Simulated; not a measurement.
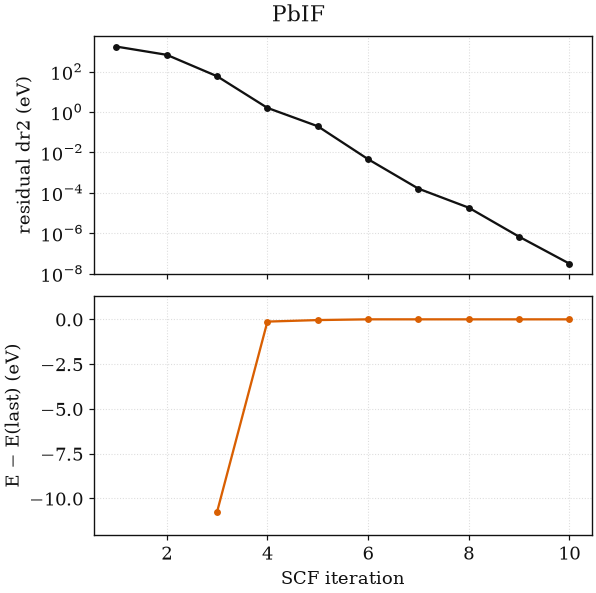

The plot shows the SCF iterations of a calculation: density residual dr2, Harris–Foulkes energy less its last value. The starting density is a sum of atomic densities corrected by a trained network. The first two energies lie far off the scale and aren't drawn.

PbIF (6 atoms in the cell), run with an electronic-structure code.

```
crystal:
  lattice:
    - [2.27237124, 0.0, 0.0]
    - [0.0, 2.27237124, 0.0]
    - [0.0, 0.0, 4.71913593]
  atoms:
    - { symbol: Pb, position: [0.25, 0.25, 0.16392] }
    - { symbol: Pb, position: [0.75, 0.75, 0.83608] }
    - { symbol: I, position: [0.25, 0.25, 0.66297] }
    - { symbol: I, position: [0.75, 0.75, 0.33703] }
    - { symbol: F, position: [0.75, 0.25, 0.0] }
    - { symbol: F, position: [0.25, 0.75, 0.0] }
  symmetry: { tolerance: 0.0003 }
kpoints:
  mp_grid: { grid: [4, 4, 2], shift: [0, 0, 0] }
magnetization:
  spin_polarized: false
scf:
  occupations: { method: fermi_dirac, width: 0.0845 }
  max_iter: 75
hamiltonian:
  pseudopotentials: { kind: paw }
  xc: pbe
basis:
  ecutwfc: 420
output:
  forces: true
  stress: true
  eigenvalues: true
```

Run as:
```bash
dft run input.yaml --threads 1 --pin off --max-ram 2560MiB --backend cpu --events-out ev --progress --plain --runs-dir out
```

Question: How did this run end?

Answer: The run converged; it took 10 iterations. The residual falls at every step. From the first spectrum the program read the system as a metal and chose the Kerker preconditioner.

Question: Read the residual at the first and at the last step drawn.

Answer: It starts near 2 × 10³ and ends near 3 × 10⁻⁸ eV.

Question: Is anything amiss with this input?

Answer: The input holds a fault (a lattice far too small). The SCF closed all the same, which doesn't make the results meaningful for the real system.

Time and hardware: the run behind this (6 atoms in its input) took 4.7 s (wall time) on one thread of Arm Neoverse V1. The host was shared, and the program was a development build.
